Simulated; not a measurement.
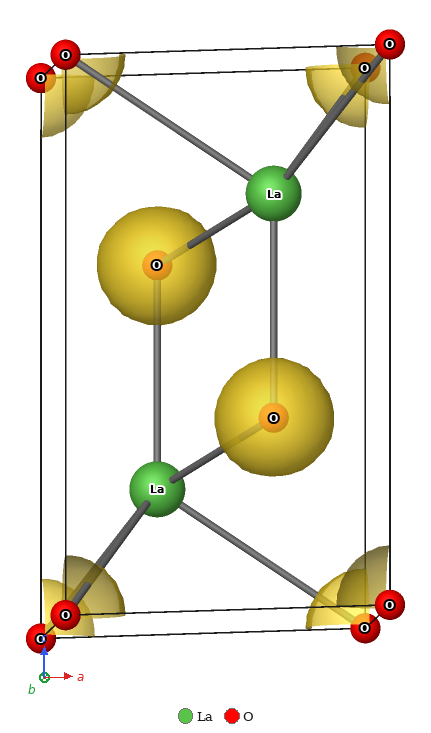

La$_{2}$O$_{3}$. Density of the Kohn–Sham states from −17.5 to −15.2 eV about the valence-band maximum (a separate group of bands (semicore or deep states)), scaled to one electron a cell: yellow surface at 0.06 1/Å³, in the conventional cell seen at an oblique angle.

Space group P-3m1. The cell comes from a database of computed structures, not from a measurement.

Level of theory: DFT PBE, scalar-relativistic, plane waves, PAW.

The plotted fields are those of the smooth pseudo-waves, so they aren't physical inside the PAW spheres.

```
CELL_PARAMETERS angstrom
3.93078 0.00000 0.00000
-1.96539 3.40415 0.00000
0.00000 0.00000 6.11195
ATOMIC_POSITIONS crystal
La 0.66667 0.33333 0.75376
La 0.33333 0.66667 0.24624
O 0.66667 0.33333 0.35411
O 0.33333 0.66667 0.64589
O 0.00000 0.00000 0.00000
```

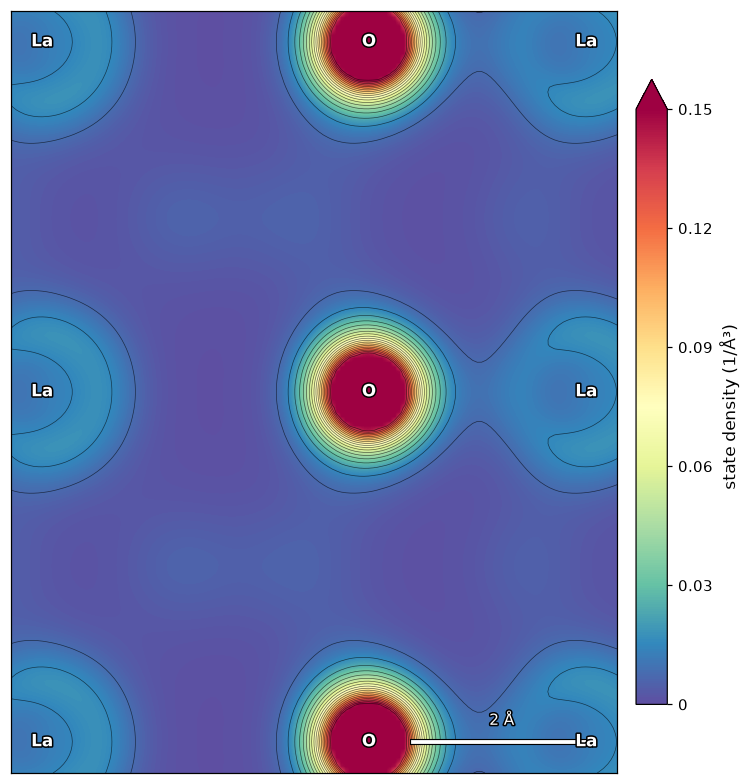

The same field as a map on the (11̄0) plane of the conventional cell.

> Which atoms and orbitals make up these states?

Löwdin projections on the PAW files' atomic orbitals give O 2s (65 %), La 5p (20 %) and La 5d (10 %).
- In space (atomic cells sized by Bader volumes) the density divides as O about 75 % and La about 25 %.
- The group holds 6 electrons when full, in the cell of the calculation (5 atoms).

Cost: of two timed runs behind this (inputs of 5 atoms), the shorter took 7.5 s of wall time and the longer 38 s, on 2 threads of Intel Xeon at 2.5 GHz (Skylake/Cascade Lake). Launch command: `dft run input.yaml --threads 2 --pin off --max-ram 4096MiB --backend cpu --events-out ev --progress --plain --runs-dir out`. The hosts were shared, so the times are rough. The program was a development build.
